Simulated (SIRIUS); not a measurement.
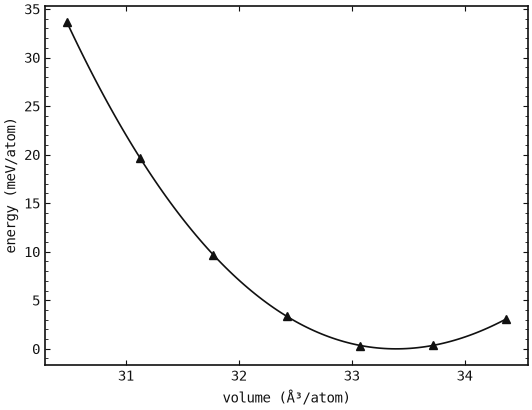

Plotted: energy against volume for MgTe, space group P6_3mc (No. 186).

Starting cell:
```
Te Mg
1.0
     4.52000    0.00000    0.00000
    -2.26000    3.91443    0.00000
     0.00000    0.00000    7.33000
Te Mg
2 2
Direct
  0.66667 0.33333 0.88500
  0.33333 0.66667 0.38500
  0.66667 0.33333 0.50000
  0.33333 0.66667 0.00000
```

Calculation (SIRIUS 7.12.0): all-electron LAPW DFT, no spin polarisation; energies at scaled volumes of the given cell, shape and fractions fixed, counted from the fit's minimum, third-order Birch-Murnaghan fit. Level: PBEsol.

k mesh 7×7×4; occupations Fermi–Dirac; smearing width 0.05 eV; potentials all electron FP LAPW; program settings basis apw+lo standard, gk cutoff 3.41 1/bohr, pw cutoff 20 1/bohr.

This calculation gives: equilibrium volume 33.39 Å³/atom and bulk modulus 36.4 GPa.

Now Mg is replaced by Cd on all its sites, which gives CdTe in the same structure. Predict the effect.

The equilibrium volume rises from 33.39 to 34.13 Å³/atom (+2.2 %) and the bulk modulus rises from 36.4 to 39.6 GPa (+8.8 %).

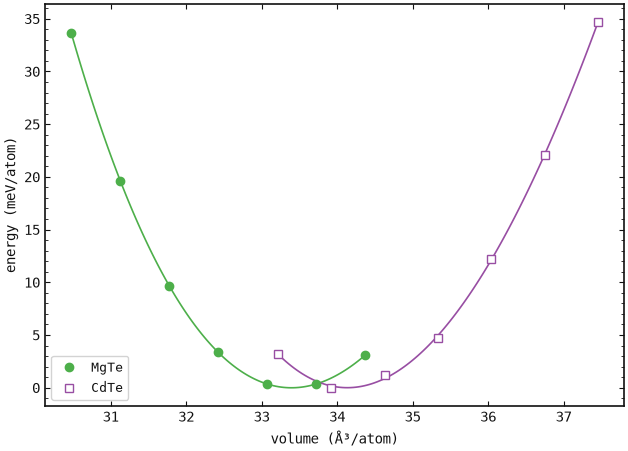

The two results together.

For both, limits of the calculation: the atomic fractions, and in a volume scan the shape, are frozen while scaling, which makes layered, chain and framework solids too stiff.

V0 and the bulk modulus come from third-order Birch–Murnaghan fits.

Timing: of two timed runs behind this (PBEsol equation of state; inputs of 4 atoms), the shorter took 14 min of wall time and the longer 23 min, on one thread of Arm Neoverse V2 or Intel Xeon 6975P-C (Granite Rapids). The hosts were shared, so the times are rough.
